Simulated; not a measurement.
**NbW$_{15}$S$_{32}$ (cell with a defect): density, localisation and related maps**

Input

```
crystal:
  lattice:
    - [6.375494673, 3.6808935657, 7.4744489262]
    - [-6.375494673, 3.6808935657, 7.4744489262]
    - [0.0, -7.3617871314, 7.4744489262]
  atoms:
    - { symbol: Nb, position: [0.0006774492, 0.2506774492, 0.7506774492], spin: 0.143 }
    - { symbol: W, position: [0.0006774492, 0.5006774492, 0.5006774492] }
    - { symbol: W, position: [0.0006774492, 0.7506774492, 0.2506774492] }
    - { symbol: W, position: [0.2506774492, 0.0006774492, 0.7506774492] }
    - { symbol: W, position: [0.0006774492, 0.0006774492, 0.0006774492] }
    - { symbol: W, position: [0.2506774492, 0.2506774492, 0.5006774492] }
    - { symbol: W, position: [0.2506774492, 0.5006774492, 0.2506774492] }
    - { symbol: W, position: [0.5006774492, 0.7506774492, 0.7506774492] }
    - { symbol: W, position: [0.2506774492, 0.7506774492, 0.0006774492] }
    - { symbol: W, position: [0.5006774492, 0.0006774492, 0.5006774492] }
    - { symbol: W, position: [0.5006774492, 0.2506774492, 0.2506774492] }
    - { symbol: W, position: [0.7506774492, 0.5006774492, 0.7506774492] }
    - { symbol: W, position: [0.5006774492, 0.5006774492, 0.0006774492] }
    - { symbol: W, position: [0.7506774492, 0.7506774492, 0.5006774492] }
    - { symbol: W, position: [0.7506774492, 0.0006774492, 0.2506774492] }
    - { symbol: W, position: [0.7506774492, 0.2506774492, 0.0006774492] }
    - { symbol: S, position: [0.4040742748, 0.6540742748, 0.1540742748] }
    - { symbol: S, position: [0.4040742748, 0.9040742748, 0.9040742748] }
    - { symbol: S, position: [0.4040742748, 0.1540742748, 0.6540742748] }
    - { symbol: S, position: [0.6540742748, 0.4040742748, 0.1540742748] }
    - { symbol: S, position: [0.4040742748, 0.4040742748, 0.4040742748] }
    - { symbol: S, position: [0.6540742748, 0.6540742748, 0.9040742748] }
    - { symbol: S, position: [0.6540742748, 0.9040742748, 0.6540742748] }
    - { symbol: S, position: [0.9040742748, 0.1540742748, 0.1540742748] }
    - { symbol: S, position: [0.6540742748, 0.1540742748, 0.4040742748] }
    - { symbol: S, position: [0.9040742748, 0.4040742748, 0.9040742748], spin: 0.143 }
    - { symbol: S, position: [0.9040742748, 0.6540742748, 0.6540742748] }
    - { symbol: S, position: [0.1540742748, 0.9040742748, 0.1540742748] }
    - { symbol: S, position: [0.9040742748, 0.9040742748, 0.4040742748] }
    - { symbol: S, position: [0.1540742748, 0.1540742748, 0.9040742748], spin: 0.143 }
    - { symbol: S, position: [0.1540742748, 0.4040742748, 0.6540742748], spin: 0.143 }
    - { symbol: S, position: [0.1540742748, 0.6540742748, 0.4040742748] }
    - { symbol: S, position: [0.263948276, 0.513948276, 0.013948276] }
    - { symbol: S, position: [0.263948276, 0.763948276, 0.763948276] }
    - { symbol: S, position: [0.263948276, 0.013948276, 0.513948276] }
    - { symbol: S, position: [0.513948276, 0.263948276, 0.013948276] }
    - { symbol: S, position: [0.263948276, 0.263948276, 0.263948276] }
    - { symbol: S, position: [0.513948276, 0.513948276, 0.763948276] }
    - { symbol: S, position: [0.513948276, 0.763948276, 0.513948276] }
    - { symbol: S, position: [0.763948276, 0.013948276, 0.013948276] }
    - { symbol: S, position: [0.513948276, 0.013948276, 0.263948276] }
    - { symbol: S, position: [0.763948276, 0.263948276, 0.763948276], spin: 0.143 }
    - { symbol: S, position: [0.763948276, 0.513948276, 0.513948276] }
    - { symbol: S, position: [0.013948276, 0.763948276, 0.013948276] }
    - { symbol: S, position: [0.763948276, 0.763948276, 0.263948276] }
    - { symbol: S, position: [0.013948276, 0.013948276, 0.763948276], spin: 0.143 }
    - { symbol: S, position: [0.013948276, 0.263948276, 0.513948276], spin: 0.143 }
    - { symbol: S, position: [0.013948276, 0.513948276, 0.263948276] }
  host:
    lattice:
      - [1.5938736683, 0.9202233914, 7.4744489262]
      - [-1.5938736683, 0.9202233914, 7.4744489262]
      - [0.0, -1.8404467828, 7.4744489262]
    atoms:
      - { symbol: W, position: [0.0006774492, 0.0006774492, 0.0006774492] }
      - { symbol: S, position: [0.4040742748, 0.4040742748, 0.4040742748] }
      - { symbol: S, position: [0.263948276, 0.263948276, 0.263948276] }
basis:
  ecutwfc: 420
  xc_grid: 2
kpoints:
  mp_grid: { grid: [2, 2, 2], shift: [0.5, 0.5, 0.5] }
hamiltonian:
  xc: pbe
scf:
  occupations: { method: gaussian, width: 0.01 }
output:
  forces: true
  stress: false
  eigenvalues: true
  populations: true
  charged_corrections:
    defect_position: [0.00067745, 0.25067745, 0.75067745]
    epsilon: [[11.5894, 0.0, 0.0], [0.0, 11.5894, 0.0], [0.0, 0.0, 3.2073]]
  write_density: true
  write_potential: true
  elf: true
  volumetric_format: npy
magnetization:
  spin_polarized: true
relax:
  adjacent_minimum: "off"
  f_tol: 0.025
  max_steps: 45
```

Launched as:

```sh
dft run input.yaml --threads 4 --pin off --max-ram 6144MiB --backend cpu --events-out ev --progress --plain --runs-dir out
```

The fields are those of the relaxed geometry.

Spin-polarised.

Method: DFT PBE, scalar-relativistic, plane waves, PAW.

Core electrons are frozen (PAW), and the valence fields are smoothed inside the atomic spheres.

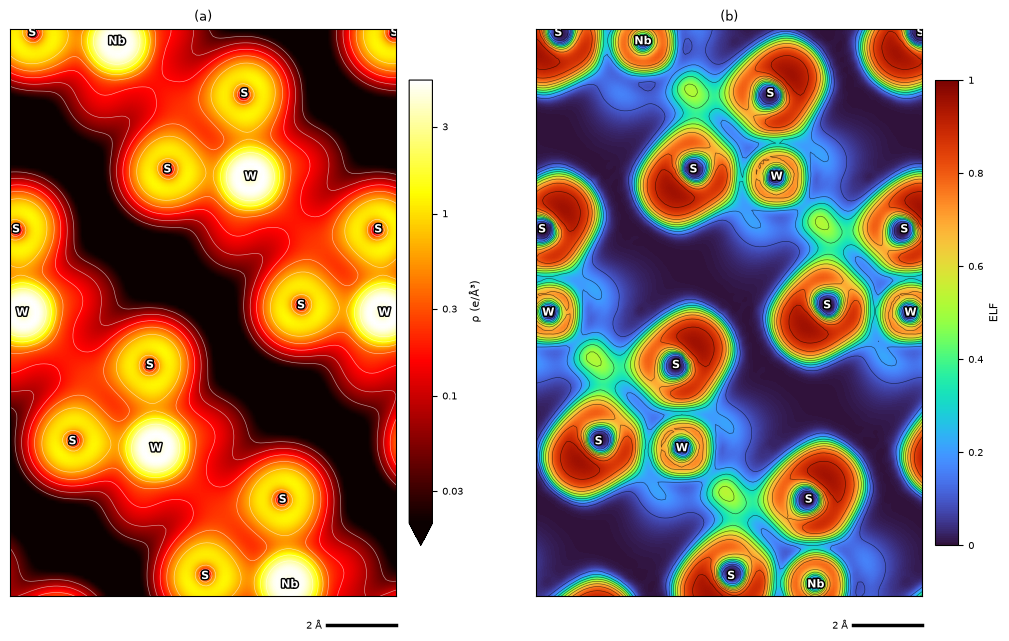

Figure 1. (a) valence charge density (pseudo); (b) electron localisation function on the (11̄0) plane of the calculation cell.

What do the fields say about this system?

- The section cuts through Nb, W and S sites.
- W–S (2.42 Å): ρ is about 0.62 e/Å³ halfway; the ELF peaks at about 0.85 in the valence shell of S, 0.8 Å from its nucleus, and is about 0.50 at the midpoint.
- Nb–S (2.46 Å): ρ is about 0.54 e/Å³ halfway; the ELF peaks at about 0.85 in the valence shell of S, 0.8 Å from its nucleus, and is about 0.40 at the midpoint.
- Between the atoms the lowest density in this plane is 0.003 e/Å³.
- The features right at Nb and W lie inside the PAW spheres, where the map follows smoothed inner orbitals and isn't to be read closely.

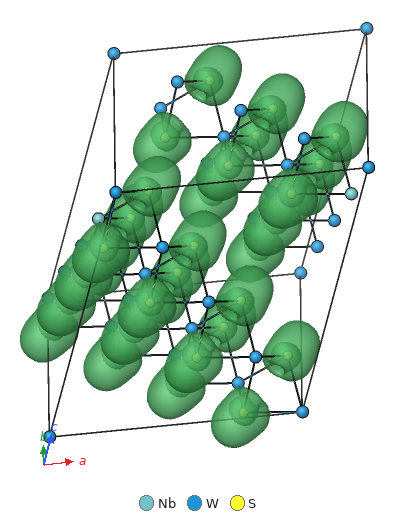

Figure 2. Isosurface of the ELF at 0.75 (green), seen at an oblique angle. Only the valence region is drawn (cores and ρ < 0.01 e/Å³ removed). Sticks mark near contacts.

Identify the bonds, lone pairs and shells in this picture.

The ELF exceeds this value in 32 regions wrapped around S (the valence shell of each), counted in one cell of 48 atoms. Any copies at cell faces, edges or corners count once. Along the contacts the grid gives the following. W–S (2.41 Å): the ELF peaks at about 0.85 in the valence shell of S, 0.8 Å from its nucleus, and is about 0.50 at the midpoint.

A run of the PBE relaxation behind this (48 atoms in its input) took 7.6 min of wall time on 4 threads of Arm Neoverse V2, with a peak memory of 4.6 GiB. The machine was shared with other jobs. The program was a development build.
